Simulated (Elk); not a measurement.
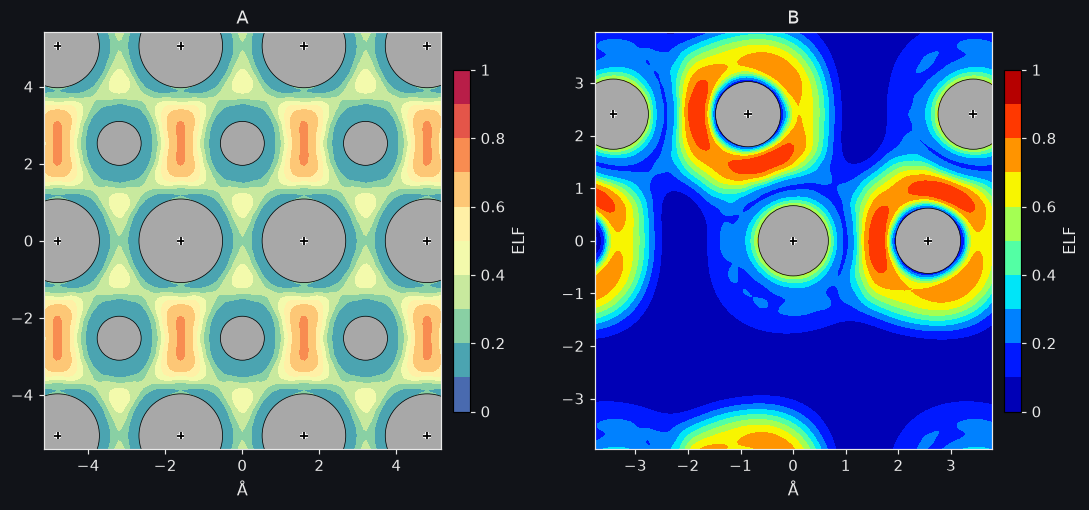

The electron localisation function of 2 systems, each on a plane through atoms (crosses mark nuclei in the plane; grey discs cover the cores).

The calculation used Kohn-Sham DFT of a periodic cell, PBE, spin-orbit coupling, APW+lo (Elk).

System 1: InP, the (110) plane of the conventional cell. Space group P6₃mc; a structure from a database of computed crystals, not necessarily the ambient phase.

```
In P
1.0
     4.16811    0.00000    0.00000
    -2.08406    3.60969    0.00000
     0.00000    0.00000    6.83999
In P
2 2
Direct
  0.33333 0.66667 0.00020
  0.66667 0.33333 0.50020
  0.33333 0.66667 0.37480
  0.66667 0.33333 0.87480
```

System 2: Hf, the (100) plane of the conventional cell. Space group P6₃/mmc.

Match each panel to its system.

Panel A is system 2, Hf: the plane holds Hf. Hf–Hf (3.20 Å): the ELF is about 0.30 at the midpoint; no shared electron pair shows on this line. Panel B is system 1, InP: the plane holds In and P. In–P (2.55 Å): the ELF peaks at about 0.85 in the valence shell of P, 1.0 Å from its nucleus, and drops to about 0.20 between the two atoms.

Time and hardware: of two timed runs behind this (PBE band structure with spin-orbit coupling; inputs of 2 to 4 atoms), the shorter needed 3.3 min of wall time and the longer 5.3 min, on 4 threads of Arm Neoverse V1 or Arm Neoverse V2. Launch command: `OMP_NUM_THREADS=4 elk`. The hosts were shared with other jobs, which can slow a run.
